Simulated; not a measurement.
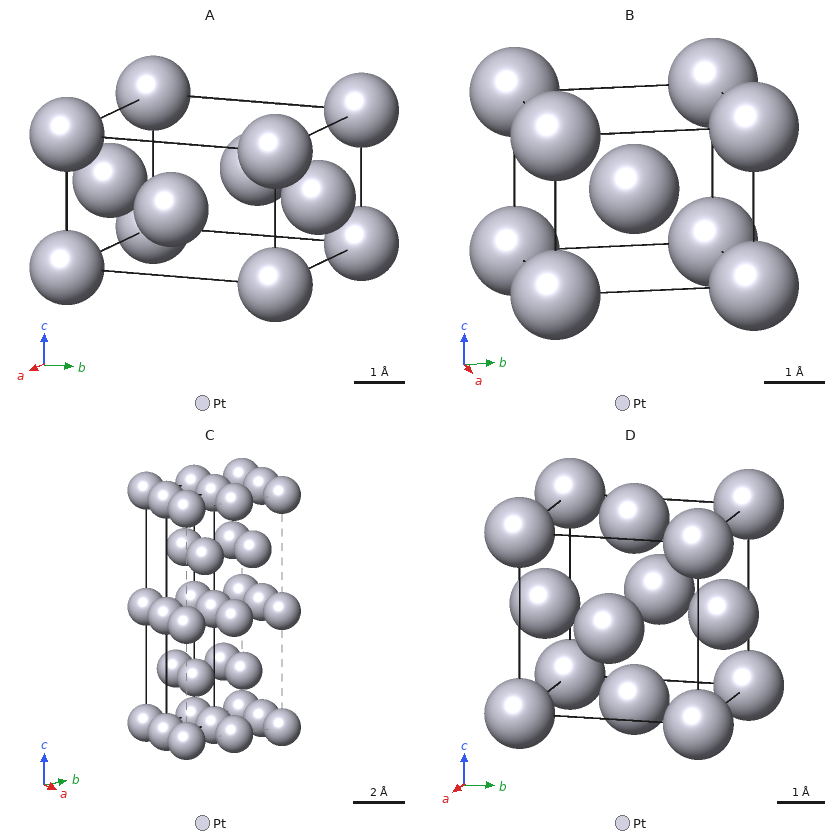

Four structures of Pt, each relaxed to rest (conventional cells in solid outline, small ones repeated, each panel with its own scale). Method: DFT PBE, scalar-relativistic, plane waves, PAW, without spin polarisation.

What are the structures shown?

A: 3 atoms a cell on a primitive tetragonal lattice, P4/mmm; B: 2 atoms a cell on a body-centred tetragonal lattice, I4/mmm; C: double hexagonal close-packed (α-La type), P6_3/mmc; D: face-centred cubic (Cu type), Fm-3m.

Which of these is lowest in energy, and how far above it do the others lie?

D, then B (+8 meV/atom), C (+33 meV/atom) and A (+385 meV/atom), energies at zero smearing.

Collect the results in a table.

| panel | structure | E − E(lowest) (meV/atom) | volume (Å³/atom) | gap (eV) |
| --- | --- | --- | --- | --- |
| D | Fm-3m | 0 | 15.6 | metal |
| B | I4/mmm | 8 | 15.8 | metal |
| C | P6_3/mmc | 33 | 15.7 | metal |
| A | P4/mmm | 385 | 18.9 | metal |

Some of these may be structure types tried for this composition rather than known phases, and the most stable form need not be among them. Gaps are taken on the k-mesh, the band path or extra points of each run.

Wall time of the runs: PBE single point (27 atoms), 24 s on 4 threads; PBE cell relaxation (3 runs), 54 s to 2.5 min each on one thread. They ran on Arm Neoverse V2 or Intel Xeon at 2.7 GHz (where recorded). This isn't a like-for-like benchmark. Some hosts were shared, and the program was a development build.
